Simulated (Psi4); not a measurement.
# CHF3 (trifluoromethane): wB97M-V/def2-SVPD

What is the energy change on altering one bond length of CHF3 (trifluoromethane) at wB97M-V/def2-SVPD? 

The calculation is run with Psi4 1.11.

1 further run of the same task is left out (set aside as unsound or not needed).

**What was measured.**

NIST CCCBDB quotes, for the gas: dipole moment 1.65 D.

The runs below are set against these values where they give the same quantity.

## Step 1: The structure to begin with

The species is CHF3 (5 atoms), meant as a singlet with charge 0. As SMILES, `FC(F)F`. Geometry: relaxed at PBE0-D4/def2-TZVP.

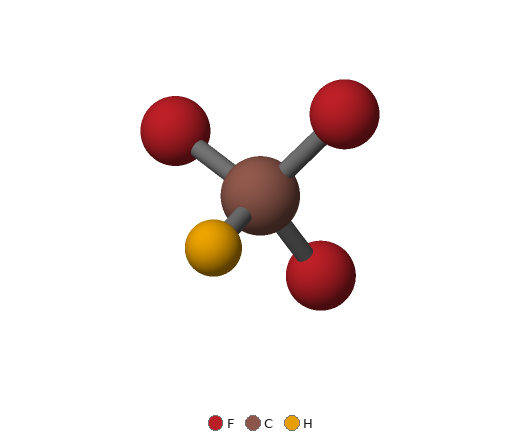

Viewed from a chosen angle; fluorine red, carbon brown, hydrogen amber.

## Step 2: The energy at wB97M-V/def2-SVPD

File chf3.in:

```
memory 2.2 GB

molecule {
  0 1
  F
  C 1 r2
  F 2 r3 1 a3
  F 2 r4 1 a4 3 d4
  H 2 r5 1 a5 3 d5

  r2 = 1.331379
  r3 = 1.331384
  a3 = 108.51936
  r4 = 1.331392
  a4 = 108.51995
  d4 = 117.74182
  r5 = 1.092561
  a5 = 110.40751
  d5 = -121.13036
  symmetry c1
  no_reorient
  no_com
}

set {
  basis def2-SVPD
  puream true
  e_convergence 1e-09
  d_convergence 1e-08
  scf_type pk
  dft_radial_points 99
  dft_spherical_points 590
}

energy('wb97m-v')
```

Launch:

```console
$ psi4 -i chf3.in -o chf3.out -n 1
```

chf3.out:

```text
[...]
  Running in c1 symmetry.
[...]
  Nuclear repulsion =  133.952939064774938
[...]
  Multiplicity = 1
[...]
  Nalpha       = 17
  Nbeta        = 17
[...]
    Number of basis functions: 97
[...]
   @RKS iter   1:  -337.83983930325923   -2.13915e-01   4.90786e-03 DIIS/ADIIS
[...]
   @RKS iter  11:  -337.91728079548670   -8.52651e-13   7.89385e-10 DIIS
[...]
    Orbital Energies [Eh]
    ---------------------
    Doubly Occupied:
       1A    -24.968134     2A    -24.968131     3A    -24.968125
       4A    -10.624179     5A     -1.454407     6A     -1.362170
       7A     -1.362165     8A     -0.847563     9A     -0.740410
      10A     -0.726144    11A     -0.726143    12A     -0.602088
      13A     -0.602086    14A     -0.563888    15A     -0.563886
      16A     -0.540975    17A     -0.515295
[...]
  @RKS Final Energy:  -337.91728079548670
   => Energetics <=
    Nuclear Repulsion Energy =            133.9529390647749381
    One-Electron Energy =                -734.4584650856324970
    Two-Electron Energy =                 289.6154917318845605
    DFT Exchange-Correlation Energy =     -27.1676808179248575
    Empirical Dispersion Energy =           0.0000000000000000
    VV10 Nonlocal Energy =                  0.1404343114111586
    Total Energy =                       -337.9172807954867039
[...]
 Multipole Moments:
 ------------------------------------------------------------------------------------
     Multipole            Electronic (a.u.)      Nuclear  (a.u.)        Total (a.u.)
 ------------------------------------------------------------------------------------
 L = 1.  Multiply by 2.5417464519 to convert [e a0] to [Debye]
 Dipole X            :          0.8114200           -1.3257348           -0.5143147
 Dipole Y            :         -0.4900870            0.8006768            0.3105899
 Dipole Z            :         -0.3526907            0.5761993            0.2235086
 Magnitude           :                                                    0.6410474
[...]
```

Wall time 1.8 min (1 thread of Intel Xeon Platinum 8259CL at 2.50GHz (Skylake/Cascade Lake), shared host); peak memory 1.1 GiB.

## Step 3: The distorted shape at the same level

File calc.py:

```python
import psi4

psi4.set_memory('2200 MB')
psi4.set_num_threads(1)
psi4.set_output_file('chf3.out', False)

m = psi4.geometry("""
F
C 1 1.331379
F 2 1.331384 1 108.51936
F 2 1.331392 1 108.51995 3 117.74182
H 2 2.4036 1 110.40751 3 -121.13036
symmetry c1
no_reorient
no_com
""")

psi4.set_options({
    'basis': 'def2-SVPD',
    'reference': 'rks',
    'puream': True,
    'e_convergence': 1e-09,
    'd_convergence': 1e-08,
    'scf_type': 'pk',
    'dft_radial_points': 99,
    'dft_spherical_points': 590,
})

energy_value = psi4.energy('WB97M-V')
print('E =', round(energy_value, 9))
for k, v in sorted(psi4.core.scalar_variables().items()):
    print(f'{k:45s} {v:18.10f}')
```

Launch:

```console
$ python calc.py
```

chf3.out:

```text
[...]
  Running in c1 symmetry.
[...]
  Nuclear repulsion =  129.774986641126333
[...]
  Multiplicity = 1
[...]
  Nalpha       = 17
  Nbeta        = 17
[...]
    Number of basis functions: 97
[...]
   @RKS iter   1:  -337.63750170345577   -3.43307e-01   5.19535e-03 DIIS/ADIIS
[...]
   @RKS iter  10:  -337.72859292626350   -2.61480e-11   6.38159e-09 DIIS
[...]
    Orbital Energies [Eh]
    ---------------------
    Doubly Occupied:
       1A    -24.994270     2A    -24.994267     3A    -24.994262
       4A    -10.669993     5A     -1.472804     6A     -1.381864
       7A     -1.381860     8A     -0.843480     9A     -0.744207
      10A     -0.744206    11A     -0.701202    12A     -0.619516
      13A     -0.619515    14A     -0.581618    15A     -0.581617
      16A     -0.560665    17A     -0.379570
[...]
  @RKS Final Energy:  -337.72859292626350
   => Energetics <=
    Nuclear Repulsion Energy =            129.7749866411263326
    One-Electron Energy =                -725.5680415050771899
    Two-Electron Energy =                 284.9127936392047786
    DFT Exchange-Correlation Energy =     -26.9888752282674496
    Empirical Dispersion Energy =           0.0000000000000000
    VV10 Nonlocal Energy =                  0.1405435267499998
    Total Energy =                       -337.7285929262635022
[...]
 Multipole Moments:
 ------------------------------------------------------------------------------------
     Multipole            Electronic (a.u.)      Nuclear  (a.u.)        Total (a.u.)
 ------------------------------------------------------------------------------------
 L = 1.  Multiply by 2.5417464519 to convert [e a0] to [Debye]
 Dipole X            :          2.1353169           -2.3404284           -0.2051115
 Dipole Y            :         -1.2896530            1.4135127            0.1238597
 Dipole Z            :         -0.9280942            1.0172222            0.0891280
 Magnitude           :                                                    0.2556477
[...]
```

On the terminal:

```text
E = -337.728592926
CURRENT ENERGY                                   -337.7285929263
CURRENT REFERENCE ENERGY                         -337.7285929263
DD SOLVATION ENERGY                                 0.0000000000
DFT FUNCTIONAL TOTAL ENERGY                      -337.7285929263
DFT TOTAL ENERGY                                 -337.7285929263
DFT VV10 ENERGY                                     0.1405435267
DFT XC ENERGY                                     -26.9888752283
GRID ELECTRONS ALPHA                               17.0000002057
GRID ELECTRONS BETA                                17.0000002057
GRID ELECTRONS TOTAL                               34.0000004113
NUCLEAR REPULSION ENERGY                          129.7749866411
ONE-ELECTRON ENERGY                              -725.5680415051
PCM POLARIZATION ENERGY                             0.0000000000
PE ENERGY                                           0.0000000000
SCF ITERATION ENERGY                             -337.7285929263
SCF ITERATIONS                                     10.0000000000
SCF TOTAL ENERGY                                 -337.7285929263
TWO-ELECTRON ENERGY                               284.9127936392
XC GRID RADIAL POINTS                              99.0000000000
XC GRID SPHERICAL POINTS                          590.0000000000
XC GRID TOTAL POINTS                           284578.0000000000
```

Run time: 95 s. Hardware: 1 thread of Intel Xeon Platinum 8259CL at 2.50GHz (Skylake/Cascade Lake), shared host; peak memory 1.1 GiB.

## Step 4: Summary of results

At wB97M-V/def2-SVPD:

| quantity | value |
| --- | --- |
| first shape: total energy | -337.91728 Eh |
| first shape: dipole moment | 1.63 D |
| first shape: HOMO energy | -14.02 eV |
| first shape: LUMO energy | 1.62 eV |
| first shape: HOMO–LUMO gap | 15.64 eV |
| distorted shape: total energy | -337.72859 Eh |
| distorted shape: dipole moment | 0.65 D |
| distorted shape: HOMO energy | -10.33 eV |
| distorted shape: LUMO energy | -2.32 eV |
| distorted shape: HOMO–LUMO gap | 8.00 eV |
| energy change with the C2–H5 bond stretched from 1.093 to 2.404 Å | 5.134 eV |

What this shows: With the C2–H5 bond stretched from 1.093 to 2.404 Å the energy rises by 5.13 eV (495 kJ/mol). The first shape isn't relaxed at this level, so the change isn't measured from a minimum. A restricted reference can't describe the breaking bond well at this length. The measured dipole moment is 1.65 D (NIST CCCBDB); the computed value is 0.02 D (1.2 %) too low.
